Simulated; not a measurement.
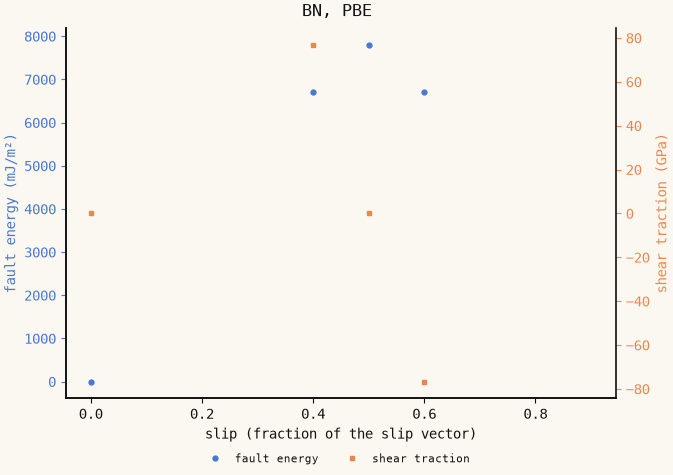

The figure shows the fault energy and shear traction against slip for BN, space group P6_3mc (No. 186).

The given structure:
```
CELL_PARAMETERS angstrom
-2.55394 0.00000 0.00000
1.27697 -2.21178 0.00000
0.00000 0.00000 12.68056
ATOMIC_POSITIONS crystal
B 0.33333 0.66667 0.22904
B 0.33333 0.66667 0.56237
B 0.33333 0.66667 0.89571
B 0.66667 0.33333 0.06237
B 0.66667 0.33333 0.39571
B 0.66667 0.33333 0.72904
N 0.33333 0.66667 0.10423
N 0.33333 0.66667 0.43756
N 0.33333 0.66667 0.77089
N 0.66667 0.33333 0.93756
N 0.66667 0.33333 0.27089
N 0.66667 0.33333 0.60423
```

How it was computed, with an electronic-structure code: rigid slide of a crystal across a plane by tilting cell vector c, one fault a cell, unrelaxed, by plane-wave density functional theory with PAW datasets, free energies less that of the undisturbed cell; scalar-relativistic. Level: PBE, no spin polarisation.

```
          setting                                       value
      wave cutoff                                      420 eV
           k mesh                                     10×10×2
      occupations                                    Gaussian
   smearing width                                     0.05 eV
          k shift                      (0, 0, 0) (mesh steps)
            start                                    as given
height of the cut               0 (fraction of cell vector c)
      slip vector  (1, 0) (multiples of cell vectors a and b)
```

The points at slip 0.6, 0.7, 0.8 and 0.9 follow from computed ones by symmetry.

The points at slip 0.1, 0.2, 0.3, 0.7, 0.8 and 0.9 are left out of the plot. What values does the calculation give there?

```csv
slip (fraction of the slip vector),fault energy (mJ/m²),shear traction (GPa)
0.1,533.4,42
0.2,2084.1,78
0.3,4381.2,97
0.7,4381.2,-97
0.8,2084.1,-78
0.9,533.4,-42
```

Caveats: reference crystal is not relaxed.

Timing: 6 of the runs behind this (PBE single point; inputs of 12 atoms) took 2.9 to 11 s of wall time each (median 11 s), on 2 threads of Arm Neoverse V2. Launch command: `dft run input.yaml --threads 2 --pin off --max-ram 5120MiB --backend cpu --events-out ev --progress --plain --runs-dir out`. The hosts were shared, and the program was a development build.
